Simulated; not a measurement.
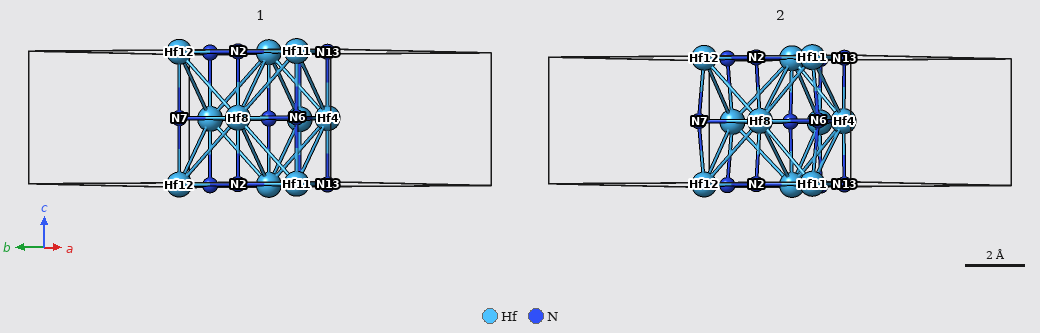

Two geometries of a wire of composition HfN, drawn at one scale. One is the start of a relaxation, the other its converged end. A ball-and-stick model of the cell of the calculation, with the vacuum cut short, seen from a free direction.

The calculation used DFT PBEsol, scalar-relativistic, plane waves, PAW. Set-up: plane-wave cutoff 420 eV; k-point mesh 1 × 1 × 12; occupations gaussian; smearing width 0.05 eV; no spin polarisation; cell relaxed at fixed a, b, alpha, beta, gamma; force threshold 0.02 eV/Å; at most 45 steps.

Which of the two is the end point?

Answer. Structure 2 is the relaxed one. Case: wire along [0 0 1], 14 atoms a period. The largest move relative to the structure's centre is that of a Hf atom, 0.23 Å. Largest moves by element: Hf 0.23 Å, N 0.21 Å. Along the periodic axis the drawn cell goes c 4.502 → 4.297 Å (−4.6 %). Some distances before and after: Hf–N 2.251 → 2.609 Å, Hf–Hf 3.183 → 2.943 Å, Hf–N 2.251 → 2.019 Å, Hf–Hf 3.183 → 2.989 Å. Among the angles between lasting bonds that change: Hf–N–Hf 180.0° → 165.4°, Hf–N–Hf 180.0° → 168.5°, Hf–N–Hf 180.0° → 170.0°. Over 8 accepted moves (10 points after the start) the energy falls by 3.287 eV per cell of the calculation. The largest force component goes from 2.9 to 0.0043 eV/Å. At 2 points the geometry stayed and the basis and grid were re-selected for the new cell (energy shift of 18.0 meV per cell of the calculation at most each time). Cost: 7.2 min on 4 threads of Arm Neoverse V1, on a shared host, peak memory 2.5 GiB.

Limits of the set-up: the cell has an odd number of electrons but was run without spin polarisation; the k-point mesh may be coarse for a cell with partly filled bands.
